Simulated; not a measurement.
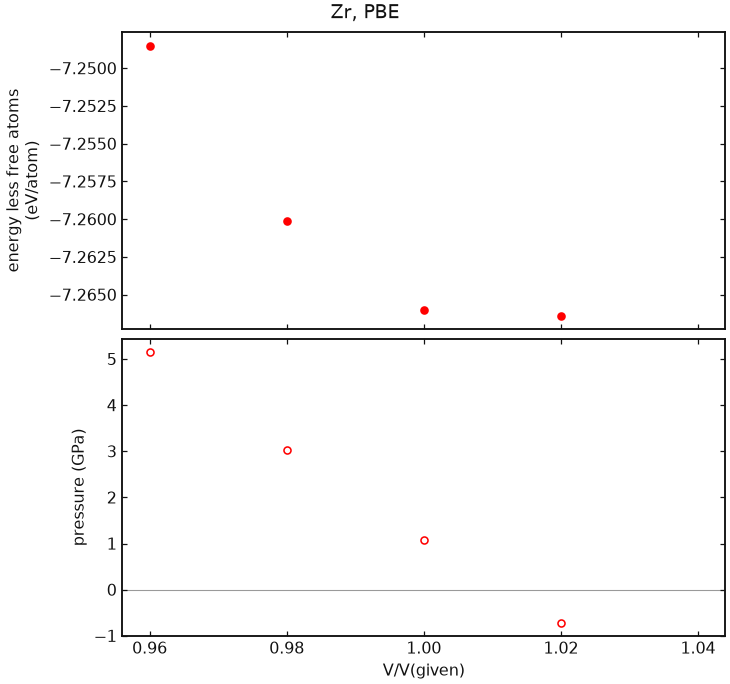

The picture above shows the energy less free atoms and pressure against V/V(given) for Zr, space group Fm-3m (No. 225).

Starting cell:
```
CELL_PARAMETERS angstrom
0.00000 2.25500 2.25500
2.25500 0.00000 2.25500
2.25500 2.25500 0.00000
ATOMIC_POSITIONS crystal
Zr 0.00000 0.00000 0.00000
```

Calculation: periodic Kohn-Sham DFT of a crystal at fixed atoms, scaled to the stated factor times the given cell; pressure positive in compression, energy less spherical unpolarised free atoms. Level: PBE.

- method: all-electron LAPW
- relativity: scalar
- k mesh: 16×16×16
- occupations: Fermi–Dirac
- smearing width: 0.05 eV
- basis error target: 1 (meV/atom)
- nucleus: Gaussian

V(given) is 22.93 Å³/atom.

The point at V/V(given) 1.04 is left out of the plot. What does the calculation give there?

```json
{"V/V(given)": "1.04", "energy less free atoms (eV/atom)": "-7.2620", "pressure (GPa)": "-2.358"}
```

Timing: 5 timed runs behind this took 7.2 to 8.6 s of wall time each (median 7.3 s), on one thread (processor not recorded). The program was a development build.
